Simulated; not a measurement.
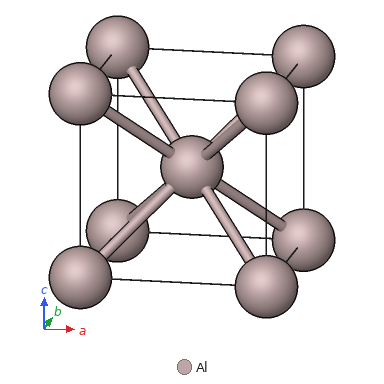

System: Al, space group Im-3m (No. 229). The picture shows the conventional cell.

The given structure:
```cif
data_structure
_symmetry_space_group_name_H-M 'P 1'
_symmetry_Int_Tables_number 1
_cell_length_a 2.7561
_cell_length_b 2.7561
_cell_length_c 2.7561
_cell_angle_alpha 109.471
_cell_angle_beta 109.471
_cell_angle_gamma 109.471
_cell_volume 16.12
loop_
_atom_site_label
_atom_site_type_symbol
_atom_site_fract_x
_atom_site_fract_y
_atom_site_fract_z
_atom_site_occupancy
Al1 Al 0.00000 0.00000 0.00000 1
```

Computed with an electronic-structure code: plane-wave DFT, no spin polarisation; energies at scaled volumes of the given cell, shape and fractions fixed, counted from the fit's minimum, third-order Birch-Murnaghan fit. Level: PBE0.

k mesh 6×6×6; occupations Fermi–Dirac; smearing width 0.05 eV; potentials built-in PAW; wave cutoff 420 eV; density cutoff 1680 eV.

Predict the energy and pressure against volume. The volume takes the values 15.15, 15.47, 15.79, 16.12, 16.44, 16.76, 17.08 Å³/atom.

A third-order Birch–Murnaghan fit gives V0 = 16.74 Å³/atom, B0 = 77.3 GPa and B′ = 4.4. The energy is 43.99 meV/atom at volume 15.15 Å³/atom and 1.59 meV/atom at 17.08 Å³/atom; the lowest computed point is at volume 16.76 Å³/atom (0.01 meV/atom), and no other minimum shows. The pressure falls from 9.65 GPa at volume 15.15 Å³/atom to −1.51 GPa at 17.08 Å³/atom, and changes sign near 16.74 Å³/atom.

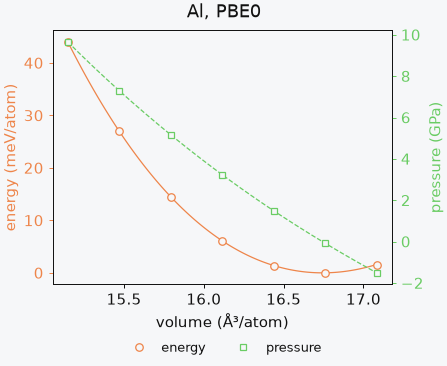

Caveats: coarse k mesh.

The PBE0 equation of state behind this took 21 s (wall time) on 2 threads of Intel Xeon Platinum 8488C (Sapphire Rapids). The host was shared, so the time is rough. The program was a development build.
